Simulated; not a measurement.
TiCl3

```
Ti Cl
1.0
     6.21106    0.00000    0.00000
    -3.10553    5.37893    0.00000
     0.00000    0.00000    5.65130
Ti Cl
2 6
Direct
  0.00000 0.00000 0.00000
  0.00000 0.00000 0.50000
  0.31275 0.00000 0.25000
  0.31275 0.31275 0.75000
  0.00000 0.31275 0.25000
  0.68725 0.00000 0.75000
  0.68725 0.68725 0.25000
  0.00000 0.68725 0.75000
```

Space group P6₃/mcm; spin-polarised.

Method: DFT PBE+D3(BJ), scalar-relativistic, plane waves, PAW.

Question: Predict the valence pseudo-density and electron localisation function between the atoms.

Answer: Ti–Cl (2.40 Å): the density is about 0.45 e/Å³ at the midpoint; the ELF peaks at about 0.85 in the valence shell of Cl, 0.8 Å from its nucleus, and is about 0.40 at the midpoint.
Ti–Ti (2.83 Å): ρ at the midpoint is about 0.25 e/Å³; the ELF is about 0.30 at the midpoint.

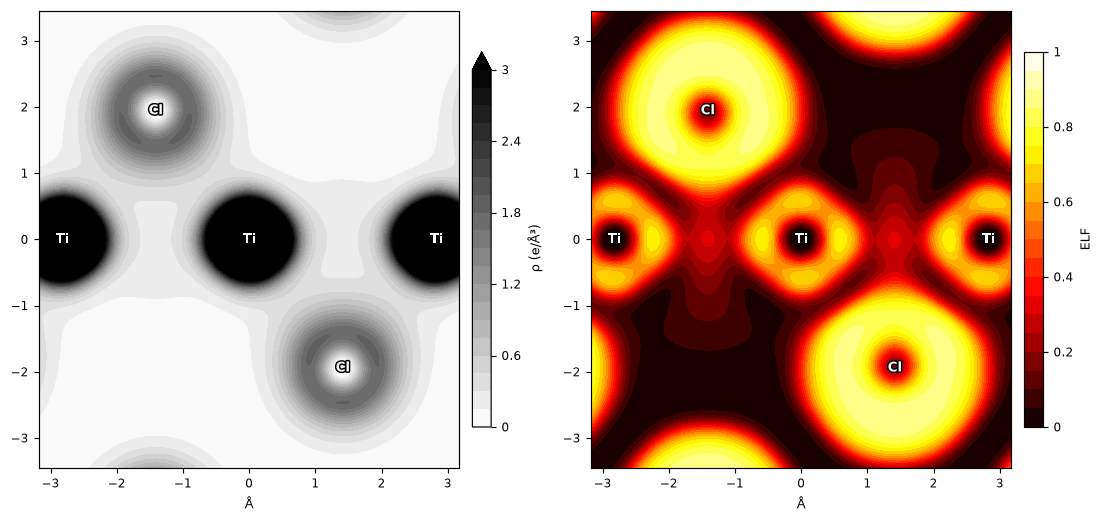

Computed valence pseudo-density and electron localisation function on the (11̄0) plane of the conventional cell, in this order. 

Time and hardware: the PBE+D3(BJ) single point behind this (8 atoms in its input) took 65 s (wall time) on 2 threads of AMD EPYC (Zen 3), with a peak memory of 0.75 GiB. The host was shared, so the time is rough. The program was a development build.
